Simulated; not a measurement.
Density-of-states calculation, with input and output: Ba2LuRuO6 (part 1 of 2)

- system: Ba2LuRuO6 (disordered cell, 10 atoms in the cell)
- method: DFT PBEsol, scalar-relativistic, plane waves, PAW, spin-polarised

The structure derives from an entry of the Crystallography Open Database. It belongs to a series of runs on one base structure; here: the glass on a finer mesh. Figures and captions count atoms from 1; the log counts them from 0 in places.

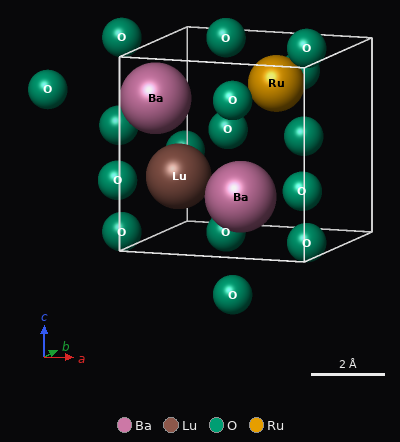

The input geometry (spheres-only view of the cell of the calculation, seen slightly off an axis; bonded neighbours outside the cell are drawn too). An atom can appear more than once, as a periodic image.

Summary

```csv
quantity,value
outcome,converged
electrons treated,97
free energy,−35525.0402 eV
Fermi energy,10.595 eV
gap on the k-point mesh,none (metallic)
net moment of the cell,2.25 μB
integrated absolute moment,2.28 μB
pressure,2.26 GPa
largest force (length of the vector),2.111 eV/Å
hardware,"8 threads of Arm Neoverse V1, 24 GiB of memory available, shared host"
wall time,18 s (CPU time 2.3 min)
peak memory,1 GiB
```

Notes

The electronic state found may not be the lowest one. The k-point mesh is coarse for a cell of this size, so the results may not be converged.

Input file
```yaml
crystal:
  lattice:
    - [5.4542195247, 0.0, 0.0]
    - [0.0, 5.4542195247, 0.0]
    - [0.0, 0.0, 5.4542195247]
  atoms:
    - { symbol: Ba, position: [0.0832700738, 0.3043778965, 0.7442062613] }
    - { symbol: Ba, position: [0.5430123816, 0.3059521494, 0.263305708] }
    - { symbol: Lu, position: [0.0420661676, 0.7595287042, 0.2694723009] }
    - { symbol: O, position: [0.3203475191, 0.7303913798, 0.5313935084] }
    - { symbol: O, position: [0.7776444729, 0.5983199339, 0.5427311267] }
    - { symbol: O, position: [0.5867146593, 0.068159444, 0.7979563965], spin: 0.13 }
    - { symbol: O, position: [0.9495387021, 0.1080477358, 0.3449086208] }
    - { symbol: O, position: [0.3331764221, 0.6642326644, 1.0150654828] }
    - { symbol: O, position: [0.8031632441, 0.5719329501, 1.0002841219] }
    - { symbol: Ru, position: [0.5754556281, 0.745793679, 0.7803742842], spin: 0.4 }
basis:
  ecutwfc: 420
kpoints:
  mp_grid: { grid: [2, 2, 2] }
hamiltonian:
  xc: pbesol
scf:
  occupations: { method: gaussian, width: 0.05 }
  lower_state_search: "off"
  n_extra_bands: 70
output:
  forces: true
  stress: true
  eigenvalues: true
  populations: true
  dos: { projected: true, de: 0.05 }
  bader: true
magnetization:
  spin_polarized: true
checkpoint:
  read: start.run
  write: ck
  compress: false
  write_wavefunctions: false
  write_every: 100000
```

Command:
```bash
dft run input.yaml --threads 8 --pin off --max-ram 14336MiB --backend cpu --events-out ev --progress --plain --runs-dir out
```

The program's output
```
Warning: checkpoint.read: spin seed differs: saved 0c61bc16a9d7…, current fce491664df0…; the loaded state replaces the seed-built initial guess (but the starting_ns of a DFT+U solve that opens without the state's occupation matrices), so the run may converge into the producing seed's basin, or, where the symmetry group that follows from this deck's starting moments and starting_ns does not hold the saved magnetisation, lose that magnetisation at its first build. Where atoms have moved since the state was saved, this difference can also decide whether moments are moved with them. A self-consistent run of this deck without the state starts from its starting moments and, under a DFT+U term, its starting_ns
Lu: projections on atomic orbitals take those of the free atom [Kr 4d10] 4f14 5s2 5p6 5d1 6s2, of charge +0.00 (hamiltonian.pseudopotentials.projection_atoms); the dataset's partial waves leave at most 5.1e-5 of an orbital's norm unspanned inside its sphere
scf.n_extra_bands = 70 over 49 filled bands (N_el = 97.0): the run solves 119 bands
Engine: dft, aarch64-unknown-linux-gnu
Pseudopotentials: kind: paw
Pseudopotential: Ba, paw, valence charge 10, recommended cutoff 420 eV (normal), Ba.paw
Pseudopotential: Lu, paw, valence charge 25, recommended cutoff 420 eV (normal), Lu.paw
Pseudopotential: O, paw, valence charge 6, recommended cutoff 420 eV (normal), O.paw
Pseudopotential: Ru, paw, valence charge 16, recommended cutoff 420 eV (normal), Ru.paw
Functional definition: PBEsol
  exchange = pbesol_x
  correlation = pbesol_c
Crystal: 10 atoms, lattice volume = 162.255 Å³
Basis set: ecut = 420 eV, 3191 PW (Γ), exchange–correlation on 80×80×80 points (8 copies of the dense FFT grid, shifted against one another)
Bands: 119, of which v1, the nominal top of the filled ones, is band 49 counted from 1 (48 counted from 0)
Symmetry: 1 space group operations
Space group: P1 (ITA 1), of the structure as read, at distance tolerance 5.5e-5 Å
Magnetic group: BNS 1.1 (UNI 1), of the structure as read, at distance tolerance 5.5e-5 Å
k-points: 8
Non-local potential: Ba, projectors of the file, l = 0: 3, l = 1: 2, l = 2: 2, l = 3: 2
Non-local potential: Lu, projectors of the file, l = 0: 3, l = 1: 2, l = 2: 2, l = 3: 3
Non-local potential: O, projectors of the file, l = 0: 2, l = 1: 2, l = 2: 1
Non-local potential: Ru, projectors of the file, l = 0: 3, l = 1: 2, l = 2: 2, l = 3: 1
PAW form: soft (Blöchl's): semilocal exchange-correlation on the pseudo side does not see the compensation charge
PAW frozen core: Ba, regenerated for the run's functional, and the local potential with it (the file was generated under x = pbe(κ = 0.804, μ = 0.2195149727645171), c = pbe(β = 0.06672455060314922))
PAW frozen core: Lu, regenerated for the run's functional, and the local potential with it (the file was generated under x = pbe(κ = 0.804, μ = 0.2195149727645171), c = pbe(β = 0.06672455060314922))
PAW frozen core: O, regenerated for the run's functional, and the local potential with it (the file was generated under x = pbe(κ = 0.804, μ = 0.2195149727645171), c = pbe(β = 0.06672455060314922))
PAW frozen core: Ru, regenerated for the run's functional, and the local potential with it (the file was generated under x = pbe(κ = 0.804, μ = 0.2195149727645171), c = pbe(β = 0.06672455060314922))
PAW one-centre angular grid: Ba, 194 points (default); XC on 64 Gauss nodes
PAW one-centre angular grid: Lu, 590 points (default); XC on 64 Gauss nodes
PAW one-centre angular grid: O, 110 points (default); XC on 64 Gauss nodes
PAW one-centre angular grid: Ru, 590 points (default); XC on 64 Gauss nodes
Initial density: read from a saved state, or passed on in memory by an earlier SCF of this step, an earlier step, the calling program or the single point that the run made first
Stability of the state it starts from, as read at its close in the collinear treatment: not read negative (Ritz values of 1 − χ₀K, real part plus size of imaginary part, from 1.0 to 1.6, by its mixing steps under no symmetry); its run was given moments
Starting moments: Σ|m| = 0.53 μB on 2 of 10 sites; this step starts from the density that it was given
Initial wavefunctions: pseudopotential atomic-orbital guess
Functional: x = pbesol(κ = 0.804, μ = 0.12345679012345678), c = pbesol(β = 0.046)
iter 1 solved again at ethr=2.01e-4 eV; its pass at ethr=3.10e-3 eV (dr2=1.95e-1 eV) is discarded
SCF iter   1: F=—  HF=-35524.983603 eV  |F-HF|=—  |Δ(HF+E_count)|=         —  Δρ=1.18e-2 (↑1.18e-2 ↓1.12e-2)  dr2=1.93e-1  dr2_m=1.00e-1  M=1.487 μB ∫|m|=1.498 μB  β_m=0.30  ethr=2.01e-4  ⟨swp⟩=6.9  Hψ=17545  notcnv=0
preconditioner: auto → Kerker (q_TF=auto, 2.504 Å⁻¹)  [metal: Δε(μ)=0.030 eV  Ē_g=21.707 eV  σ=0.050 eV  W_gap=0.31  n_scr=32 (ndim 8)  ℏωp=27.2 eV  f_vac=0.047  D(μ)=5.37/eV (n_scr^D=32)]
spin=Collinear: Kerker preconditioning applied to the charge; magnetization (m = ρ↑ − ρ↓) channel mixes plain (no charge-response kernel on spin).
SCF iter   2: F=—  HF=-35524.977828 eV  |F-HF|=—  |Δ(HF+E_count)|=   5.77e-3  Δρ=9.93e-3 (↑9.93e-3 ↓9.39e-3)  dr2=8.08e-2  dr2_m=8.53e-2  M=1.613 μB ∫|m|=1.624 μB  β_m=0.65  ethr=1.99e-4  ⟨swp⟩=2.0  Hψ=2879  notcnv=0  defer=9
SCF iter   3: F=—  HF=-35525.018681 eV  |F-HF|=—  |Δ(HF+E_count)|=   4.09e-2  Δρ=7.68e-3 (↑7.03e-3 ↓7.68e-3)  dr2=4.05e-2  dr2_m=5.88e-2  M=2.080 μB ∫|m|=2.095 μB  β_m=0.81  ethr=8.33e-5  ⟨swp⟩=3.6  Hψ=3783  notcnv=0  defer=9
SCF iter   4: F=—  HF=-35525.043273 eV  |F-HF|=—  |Δ(HF+E_count)|=   2.46e-2  Δρ=1.77e-3 (↑1.77e-3 ↓1.27e-3)  dr2=6.15e-3  dr2_m=1.05e-3  M=2.251 μB ∫|m|=2.280 μB  β_m=0.81  ethr=4.18e-5  ⟨swp⟩=3.3  Hψ=3713  notcnv=0  defer=547
SCF iter   5: F=—  HF=-35525.046381 eV  |F-HF|=—  |Δ(HF+E_count)|=   3.11e-3  Δρ=1.09e-3 (↑1.08e-3 ↓1.09e-3)  dr2=6.16e-3  dr2_m=2.20e-4  M=2.253 μB ∫|m|=2.283 μB  β_m=0.60  ethr=6.34e-6  ⟨swp⟩=3.0  Hψ=2931  notcnv=0  defer=747
SCF iter   6: F=—  HF=-35525.040351 eV  |F-HF|=—  |Δ(HF+E_count)|=   6.03e-3  Δρ=7.01e-4 (↑6.37e-4 ↓7.01e-4)  dr2=1.53e-3  dr2_m=4.39e-4  M=2.251 μB ∫|m|=2.279 μB  β_m=0.77  ethr=6.34e-6  ⟨swp⟩=3.0  Hψ=2671  notcnv=0  defer=676
SCF iter   7: F=—  HF=-35525.040259 eV  |F-HF|=—  |Δ(HF+E_count)|=   9.17e-5  Δρ=3.88e-4 (↑3.30e-4 ↓3.88e-4)  dr2=5.49e-4  dr2_m=5.24e-5  M=2.251 μB ∫|m|=2.282 μB  β_m=0.69  ethr=1.58e-6  ⟨swp⟩=2.2  Hψ=1976  notcnv=0  defer=523
SCF iter   8: F=—  HF=-35525.040163 eV  |F-HF|=—  |Δ(HF+E_count)|=   9.57e-5  Δρ=2.36e-4 (↑2.36e-4 ↓2.32e-4)  dr2=1.21e-4  dr2_m=5.53e-5  M=2.251 μB ∫|m|=2.282 μB  β_m=0.85  ethr=5.66e-7  ⟨swp⟩=2.0  Hψ=1479  notcnv=0  defer=523
SCF iter   9: F=—  HF=-35525.040179 eV  |F-HF|=—  |Δ(HF+E_count)|=   1.58e-5  Δρ=1.73e-4 (↑1.73e-4 ↓1.62e-4)  dr2=5.34e-5  dr2_m=2.55e-5  M=2.250 μB ∫|m|=2.280 μB  β_m=0.81  ethr=1.25e-7  ⟨swp⟩=2.7  Hψ=1716  notcnv=0  defer=523
SCF iter  10: F=—  HF=-35525.040180 eV  |F-HF|=—  |Δ(HF+E_count)|=   6.44e-7  Δρ=6.49e-5 (↑5.84e-5 ↓6.49e-5)  dr2=1.26e-5  dr2_m=3.06e-6  M=2.251 μB ∫|m|=2.281 μB  β_m=0.81  ethr=5.51e-8  ⟨swp⟩=2.0  Hψ=1621  notcnv=0  defer=523
SCF iter  11: F=—  HF=-35525.040180 eV  |F-HF|=—  |Δ(HF+E_count)|=   3.03e-7  Δρ=3.55e-5 (↑2.90e-5 ↓3.55e-5)  dr2=5.73e-6  dr2_m=4.03e-7  M=2.251 μB ∫|m|=2.281 μB  β_m=0.72  ethr=1.30e-8  ⟨swp⟩=2.0  Hψ=1664  notcnv=0  defer=523
SCF iter  12: F=—  HF=-35525.040180 eV  |F-HF|=—  |Δ(HF+E_count)|=   3.44e-7  Δρ=1.46e-5 (↑1.27e-5 ↓1.46e-5)  dr2=1.50e-6  dr2_m=2.45e-8  M=2.251 μB ∫|m|=2.281 μB  β_m=0.68  ethr=5.90e-9  ⟨swp⟩=2.0  Hψ=1520  notcnv=0  defer=523
SCF iter  13: F=—  HF=-35525.040180 eV  |F-HF|=—  |Δ(HF+E_count)|=   1.14e-7  Δρ=4.68e-6 (↑4.42e-6 ↓4.68e-6)  dr2=2.99e-7  dr2_m=5.86e-9  M=2.251 μB ∫|m|=2.281 μB  β_m=0.84  ethr=1.55e-9  ⟨swp⟩=2.0  Hψ=1588  notcnv=0  defer=523
iter 14 met the thresholds in force, and the SCF goes on: an eigenvalue changes by 0.67 meV, over its tolerance of 0.50 meV (output.eigenvalues, Limitations)
SCF iter  14: F=-35525.040180 eV  HF=-35525.040180 eV  |F-HF|=3.68e-8  |Δ(HF+E_count)|=   4.32e-9  Δρ=2.33e-6 (↑2.03e-6 ↓2.33e-6)  dr2=6.19e-8  dr2_m=9.13e-10  M=2.251 μB ∫|m|=2.281 μB  β_m=0.92  ethr=1.03e-10  ⟨swp⟩=12.4  Hψ=14154  notcnv=0
iter 15 met the thresholds in force, and the SCF goes on: an eigenvalue changes by 1.84 meV, over its tolerance of 0.50 meV (output.eigenvalues, Limitations)
SCF iter  15: F=-35525.040180 eV  HF=-35525.040180 eV  |F-HF|=1.03e-7  |Δ(HF+E_count)|=   1.92e-8  Δρ=2.44e-6 (↑2.24e-6 ↓2.44e-6)  dr2=3.12e-8  dr2_m=1.18e-10  M=2.251 μB ∫|m|=2.281 μB  β_m=1.00  ethr=6.38e-11  ⟨swp⟩=4.0  Hψ=5512  notcnv=0
Mixer restart at iter 15: flushing history
SCF iter  16: F=-35525.040179 eV  HF=-35525.040180 eV  |F-HF|=9.55e-7  |Δ(HF+E_count)|=   2.04e-7  Δρ=8.43e-6 (↑7.57e-6 ↓8.43e-6)  dr2=4.13e-7  dr2_m=9.62e-10  M=2.251 μB ∫|m|=2.281 μB  β_m=1.00  ethr=3.22e-11  ⟨swp⟩=4.0  Hψ=2265  notcnv=0  κ⁻¹=1.0e0(r=1)
SCF iter  17: F=-35525.040180 eV  HF=-35525.040180 eV  |F-HF|=1.15e-8  |Δ(HF+E_count)|=   2.28e-7  Δρ=1.17e-6 (↑8.37e-7 ↓1.17e-6)  dr2=1.26e-8  dr2_m=9.33e-11  M=2.251 μB ∫|m|=2.281 μB  ethr=3.22e-11  ⟨swp⟩=4.1  Hψ=6390  notcnv=0
SCF 1 converged in 17 iterations: F = -35525.040180 eV  dr2 = 1.26e-8
  greatest PAW one-centre occupation: 0.999 electrons in one spin orbital (limit 2), on the Ru atom at site 9 (counted from 0), in its partial waves of l = 0
```

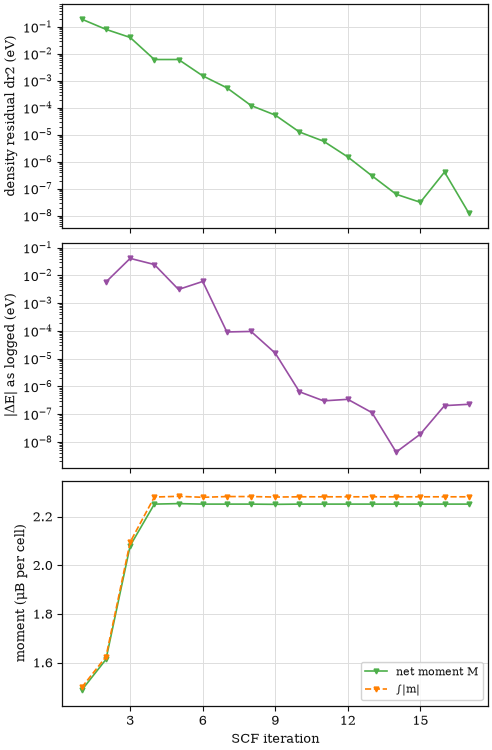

Convergence of the self-consistent field: density residual dr2, size of the energy change and magnetic moment against the SCF iteration. The residual comes down, with one marked jump up, by a factor of about 15, at step 16. The net moment goes from 1.5 to 2.3 μB per cell.

```
SCF converged after 17 iterations
an eigenvalue changed by more than its tolerance at an iteration that met the thresholds in force, so the SCF went on 2 times, its first undamped step at iteration 15: the last check found none over its tolerance
Magnetization: 2.2506 μB (49.6253 up, 47.3747 down)
Absolute magnetization: 2.2828 μB (∫|ρ↑−ρ↓|, with the PAW one-centre terms)
Spin contamination: 0.0075 ħ² per cell (⟨S²⟩ above its minimum at these occupations)
Per-site moments (μB) at R_I (Å): [(0.009807391091878526, 1.0447262593227225), (0.008278490147783793, 1.0251208472659237), (0.013816975891882959, 0.8288471893749326), (0.1290965490478136, 0.8027601160557913), (0.06221900869335881, 0.776458248565439), (0.20453015403347816, 0.7267991499949065), (0.0038688292794146627, 0.8288471893749326), (0.10051633996497794, 0.7807758694732763), (0.08013508614860676, 0.8125679924244739), (0.9105817023899567, 0.7267991499949065)]
Free energy (F): -35525.040180 eV
Harris-Foulkes:  -35525.040180 eV  (|F-HF|=1.15e-8)
Internal energy: -35525.038356 eV  (E = F + TS)
E sigma→0 (E₀):  -35525.039268 eV
Entropy (-TS):   -0.001824 eV (-0.182 meV/atom)
Fermi energy:    10.594594 eV
--- Per-component energies (eV) ---
  E_band       = -325.896923
  E_kinetic    = 2321.000374
  E_local      = -13485.048344  (includes V_loc(G=0)·N_el)
  E_nonlocal   = 1334.492418
  E_hartree    = 5496.860252
  E_xc         = -1179.005823
  E_vxc        = -1331.193465  (∫ρ·V_xc dr)
  E_paw        = -21848.291194  (= ΣΔE_a)
  E_vpaw       = -158.877141  (= ΣTr[D̂ρ^β])
  E_aug_tail   = 0.014324  (compensation charges beyond the density's cutoff)
  E_ewald      = -8167.020420
  E_core_change = 1.960057  (= ΣΔE_core)
  E_smearing   = -0.001824  (= −TS)
  E_closure    = 0.000000  (closes the sum)
  Σ components = -35525.040180   (vs F -35525.040180, Δ=0.00e0)
--- Forces (eV/Å), atoms counted from 1 ---
  atom   1  Ba    -0.39437882    -0.43239055     0.32151424
  atom   2  Ba     0.03787425    -0.69181329     0.35783840
  atom   3  Lu    -0.57994436    -0.13890795     0.48764267
  atom   4  O     -0.04337013    -0.24041295     0.21849964
  atom   5  O      0.79452332     0.28784060    -0.90641036
  atom   6  O     -0.09426802     1.59178569     0.19154050
  atom   7  O      0.69959945     0.68605646    -0.86801070
  atom   8  O     -0.47717928     0.20265435     0.18287652
  atom   9  O      0.17404865     0.80625132     0.40412180
  atom  10  Ru    -0.11693029    -2.07101448    -0.38966011
  max |Σ_I F_I| component: 4.92e-5 eV/Å
--- Stress (GPa, compression-positive) ---
        2.190530      -0.698141      -0.109826
       -0.698139       0.095685      -1.323983
       -0.109825      -1.323983       4.494804
  P = ⅓ Tr σ = 2.2603 GPa (22.603 kbar)
--- Band table (eV; the first three rows and the last of 16) ---
```
